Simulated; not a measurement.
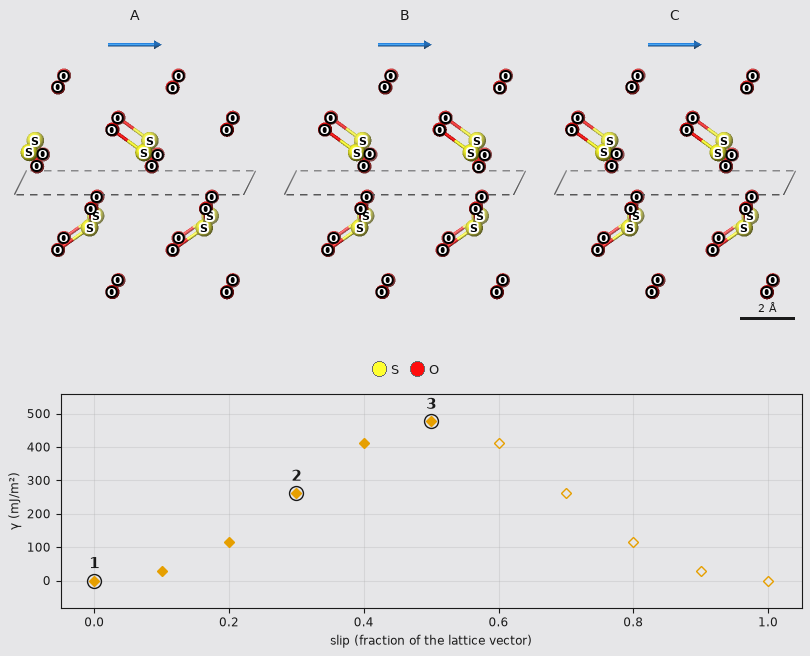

A scan of a crystal of SO2 (Aea2): the crystal above a cut along the (1 0 0) plane of the conventional cell (between a plane of O below and one of O above, 1.36 Å apart) is slid rigidly by fractions of an in-plane lattice vector 4.28 Å long (a generalised stacking fault). One cut stands in each cell, which starts 12.2 Å high; nothing is relaxed, and the dashed outline marks the cut, the arrow on top the direction of slip. The frames are shuffled; the numbered points of the plot belong to them. Hollow markers are points alike by symmetry, not computed again. Style: ball-and-stick. Shown: the layers on both sides of the cut, from the side, nearly along the cut plane.

All numbers below come from an electronic-structure code, DFT PBE+D3(BJ), scalar-relativistic, plane waves, PAW. Set-up: plane-wave cutoff 420 eV; k-point mesh 5 × 5 × 2; occupations gaussian; smearing width 0.05 eV; no spin polarisation. Energies (free energies at the smearing named) are counted from the relaxed crystal.

### Which frame belongs to which numbered point?

Point 1 is frame A (the slip 0.00, 0 mJ/m²); 2 is frame C (the slip 0.30, 262 mJ/m²); 3 is frame B (the slip 0.50, 477 mJ/m²). The curve starts and ends at zero, since a full lattice vector restores the crystal. Its highest computed point is 477 mJ/m² at slip 0.50, which the unstable stacking-fault energy of this rigid path equals or slightly exceeds. No local minimum shows among the points, so there is no metastable fault on this line. The path is symmetric about half-way. Relaxation across the fault would lower the values.

Time and hardware: 6 of the runs behind this (PBE+D3(BJ) single point; inputs of 12 atoms) took 11 to 14 s of wall time each (median 13 s), on 2 threads of Arm Neoverse V1. Launch command: `dft run input.yaml --threads 2 --pin off --max-ram 5120MiB --backend cpu --events-out ev --progress --plain --runs-dir out`. The hosts were shared, so the times are rough. The program was a development build.
